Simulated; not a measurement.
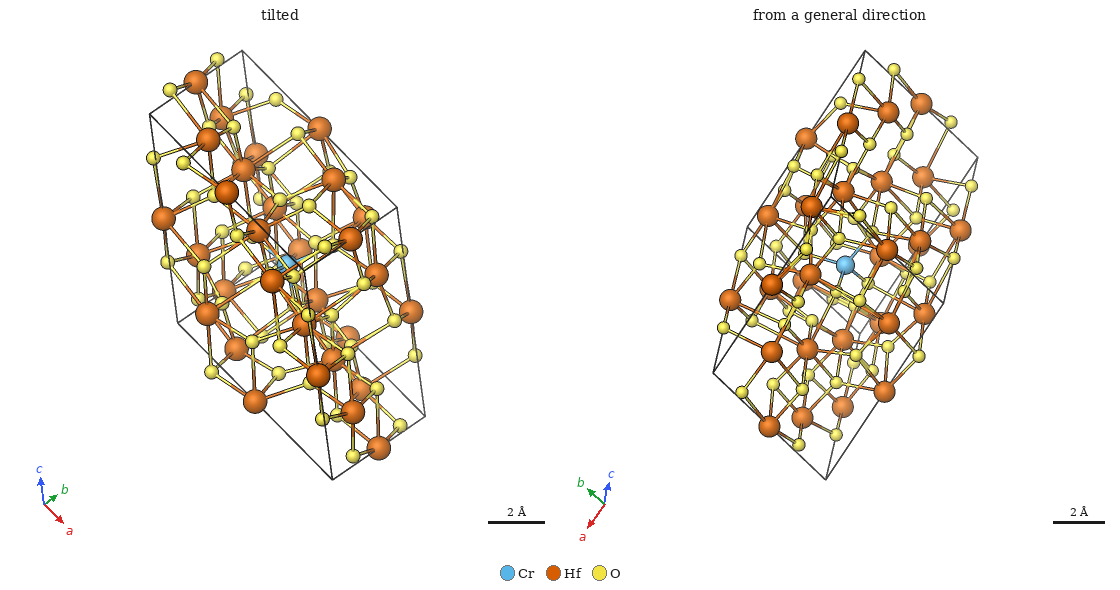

Ball-and-stick representation of a periodic structure, projected slightly off an axis and from a general direction. The edges of the supercell are marked. The host is HfO$_{2}$, in a cell of 48 sites, and the cell is neutral.

> Describe the defect.

Chromium on a hafnium site (a substitutional impurity). It is bonded to four O in a distorted tetrahedral arrangement at about 1.8 Å. Not all metal-metal contacts are counted.

Level of theory: DFT PBE, scalar-relativistic, plane waves, PAW. Settings were plane waves up to 420 eV, k-point mesh 2×2×2, Gaussian smearing of 0.01 eV, collinear spins.

> Is there a net spin in the supercell?

Yes, 2.0 μB in the cell.

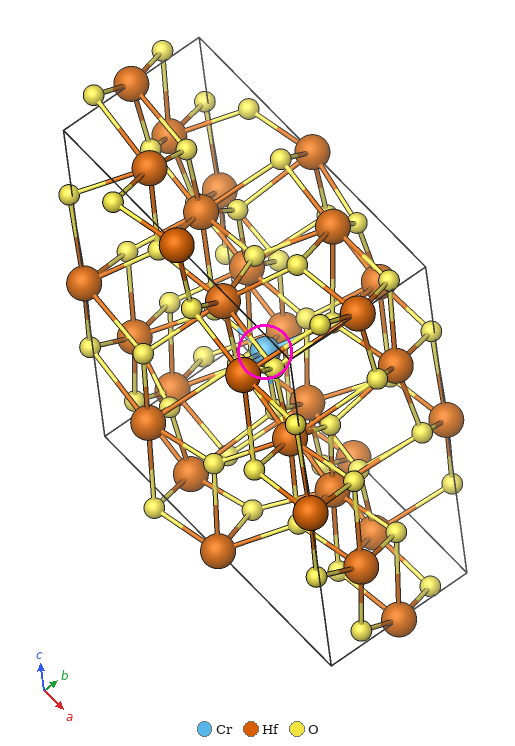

The same cell with a ring at the defect's site.

The atoms were relaxed in the host's cell with DFT PBE, scalar-relativistic, plane waves, PAW.

Run time: the PBE relaxation behind this (48 atoms in its input) needed 3.8 min of wall time on 4 threads of Arm Neoverse V1, with a peak memory of 4 GiB. The machine was shared, and the program was a development build.
